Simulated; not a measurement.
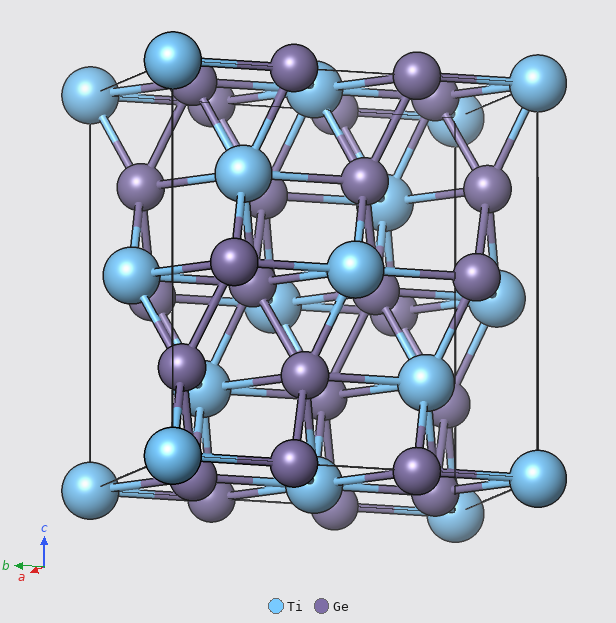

The image is a ball-and-stick drawing of a crystal, viewed from a general direction. The frame is the conventional unit cell; atoms at its boundary are shown with their periodic copies.

Cell constants: a = 4.992 Å, b = 8.526 Å, c = 8.733 Å, α = 90.00°, β = 90.00°, γ = 90.00°.

The bonds drawn are Ge–Ge up to 2.78 Å, Ge–Ti up to 3.29 Å (cut-off distances).

The composition is TiGe₂.

State the lattice type.

Answer. Face-centred orthorhombic.

What kind of network do the bonds form?

Answer. The bonds build a three-dimensional framework.

Origin of the cell: a structure based on an entry of the Crystallography Open Database. Earlier steps of the study, as a rule a relaxation of our own, may have changed the cell and positions, so they can lie some per cent off the listed ones. The program was used for an electronic-structure calculation on it.

Timing: a run of the PBEsol single point behind this (6 atoms in its input) took 3.2 s of wall time on 4 threads of AMD EPYC 9R45 (Zen 5), with a peak memory of 0.86 GiB. The host was shared, so the time is rough. The program was a development build.
